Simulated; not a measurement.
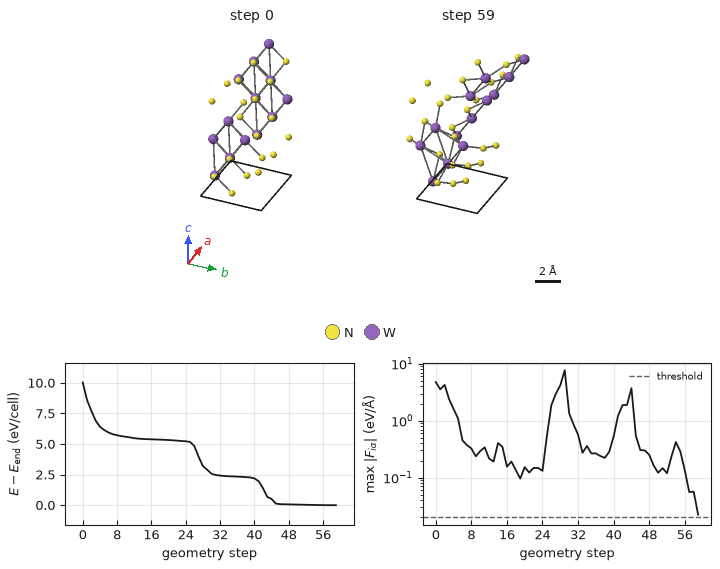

First and last geometry of a relaxation of a slab of composition WN2 (cut from the R-3m phase), with the history of the run. A ball-and-stick model of the 2 × 1 repeat of the cell, outlined in the plane, without the vacuum (origin shifted), seen from a free direction.

The slab is the (0 1 2) face of WN2.

Theory: DFT PBEsol, scalar-relativistic, plane waves, PAW.

Input file:
```yaml
crystal:
  lattice:
    - [2.9919865307, 0.0, 0.0]
    - [0.0, 5.4371904754, 0.0]
    - [0.0, 0.0, 26.1360126119]
  atoms:
    - { symbol: "N", position: [0.5, 0.1303768206, 0.2869603758] }
    - { symbol: "N", position: [0.0, 0.7182181933, 0.2930833671] }
    - { symbol: W, position: [0.5, 0.8485950139, 0.337023844] }
    - { symbol: "N", position: [0.0, 0.9789718345, 0.3809643208] }
    - { symbol: "N", position: [0.5, 0.5668132073, 0.3870873122] }
    - { symbol: W, position: [0.0, 0.6971900278, 0.431027789] }
    - { symbol: "N", position: [0.5, 0.8275668484, 0.4749682659] }
    - { symbol: "N", position: [0.0, 0.4154082212, 0.4810912572] }
    - { symbol: W, position: [0.5, 0.5457850418, 0.5250317341] }
    - { symbol: "N", position: [0.0, 0.6761618623, 0.568972211] }
    - { symbol: "N", position: [0.5, 0.2640032351, 0.5750952023] }
    - { symbol: W, position: [0.0, 0.3943800557, 0.6190356792] }
    - { symbol: "N", position: [0.5, 0.5247568763, 0.662976156] }
    - { symbol: "N", position: [0.0, 0.112598249, 0.6690991474] }
    - { symbol: W, position: [0.5, 0.2429750696, 0.7130396242] }
basis:
  ecutwfc: 420
kpoints:
  mp_grid: { grid: [12, 7, 1] }
hamiltonian:
  xc: pbesol
scf:
  occupations: { method: gaussian, width: 0.05 }
output:
  forces: true
  eigenvalues: true
  write_density: true
  write_potential: true
  elf: true
  volumetric_format: npy
relax:
  adjacent_minimum: "off"
  f_tol: 0.02
  max_steps: 60
efield:
  axis: 3
  dipole_correction: true
  ramp_width: 0.04
```

Run as
```bash
dft run input.yaml --threads 4 --pin off --max-ram 9216MiB --backend cpu --events-out ev --progress --plain --runs-dir out
```

**Did the run converge, and what did it change?**

The relaxation stopped without meeting its thresholds, so the last structure isn't shown to be converged. It used up its limit of 60 steps. The largest move relative to the layer's centre is that of N14, 4.65 Å at 69° to the normal (+c side). Largest moves by element: N 4.65 Å, W 3.58 Å. The lattice vectors keep their values. Near-neighbour distances that change, for instance: N11–W15 6.619 → 1.861 Å, N1–N5 3.533 → 1.275 Å, W12–N14 2.015 → 4.015 Å, W6–N8 2.015 → 3.584 Å. New near contacts form, among them: N11–W15 (6.62 → 1.86 Å), N1–N5 (3.53 → 1.27 Å). Near contacts open, among them: W12–N14 (2.01 → 4.02 Å), W3–N5 (2.01 → 2.63 Å), W6–N8 (2.01 → 3.58 Å), W9–N11 (2.01 → 3.56 Å). Bond angles that change, for instance: W12–N13–W15 95.9° → 133.1°, W6–N7–W9 95.9° → 126.5°, W9–N10–W12 95.9° → 124.5°. The energy falls by 10.037 eV per cell of the calculation in 59 geometry steps. Largest force component: 4.8 eV/Å at the start, 0.022 eV/Å at the end.

```json
{"step": "0", "E − E(0), meV/atom": "0.00", "largest force component, eV/Å": "4.7546"}
{"step": "1", "E − E(0), meV/atom": "-95.79", "largest force component, eV/Å": "3.5543"}
{"step": "2", "E − E(0), meV/atom": "-154.40", "largest force component, eV/Å": "4.2520"}
{"step": "3", "E − E(0), meV/atom": "-207.73", "largest force component, eV/Å": "2.3859"}
{"step": "4", "E − E(0), meV/atom": "-241.41", "largest force component, eV/Å": "1.6069"}
{"step": "5", "E − E(0), meV/atom": "-259.25", "largest force component, eV/Å": "1.0981"}
{"step": "6", "E − E(0), meV/atom": "-272.79", "largest force component, eV/Å": "0.4513"}
{"step": "7", "E − E(0), meV/atom": "-282.04", "largest force component, eV/Å": "0.3730"}
{"step": "8", "E − E(0), meV/atom": "-287.65", "largest force component, eV/Å": "0.3251"}
{"step": "9", "E − E(0), meV/atom": "-292.41", "largest force component, eV/Å": "0.2370"}
{"step": "10", "E − E(0), meV/atom": "-296.13", "largest force component, eV/Å": "0.2923"}
{"step": "13", "E − E(0), meV/atom": "-306.24", "largest force component, eV/Å": "0.1917"}
{"step": "15", "E − E(0), meV/atom": "-309.18", "largest force component, eV/Å": "0.3454"}
{"step": "18", "E − E(0), meV/atom": "-311.57", "largest force component, eV/Å": "0.1357"}
{"step": "20", "E − E(0), meV/atom": "-313.80", "largest force component, eV/Å": "0.1528"}
{"step": "23", "E − E(0), meV/atom": "-318.90", "largest force component, eV/Å": "0.1484"}
{"step": "25", "E − E(0), meV/atom": "-324.20", "largest force component, eV/Å": "0.5466"}
{"step": "28", "E − E(0), meV/atom": "-455.71", "largest force component, eV/Å": "4.1843"}
{"step": "31", "E − E(0), meV/atom": "-504.59", "largest force component, eV/Å": "0.8537"}
{"step": "33", "E − E(0), meV/atom": "-510.09", "largest force component, eV/Å": "0.2733"}
{"step": "36", "E − E(0), meV/atom": "-513.29", "largest force component, eV/Å": "0.2666"}
{"step": "38", "E − E(0), meV/atom": "-515.86", "largest force component, eV/Å": "0.2225"}
{"step": "41", "E − E(0), meV/atom": "-538.61", "largest force component, eV/Å": "1.2317"}
{"step": "44", "E − E(0), meV/atom": "-634.96", "largest force component, eV/Å": "3.7183"}
{"step": "46", "E − E(0), meV/atom": "-663.32", "largest force component, eV/Å": "0.3048"}
{"step": "49", "E − E(0), meV/atom": "-665.25", "largest force component, eV/Å": "0.1632"}
{"step": "51", "E − E(0), meV/atom": "-666.29", "largest force component, eV/Å": "0.1469"}
{"step": "54", "E − E(0), meV/atom": "-667.78", "largest force component, eV/Å": "0.4223"}
{"step": "56", "E − E(0), meV/atom": "-668.82", "largest force component, eV/Å": "0.1348"}
{"step": "59", "E − E(0), meV/atom": "-669.10", "largest force component, eV/Å": "0.0224"}
```

The PBEsol relaxation behind this (15 atoms in its input) lasted 31 min of wall time on 4 threads of Intel Xeon Platinum 8259CL (Skylake/Cascade Lake), with a peak memory of 1.9 GiB. The host was shared, and the program was a development build.
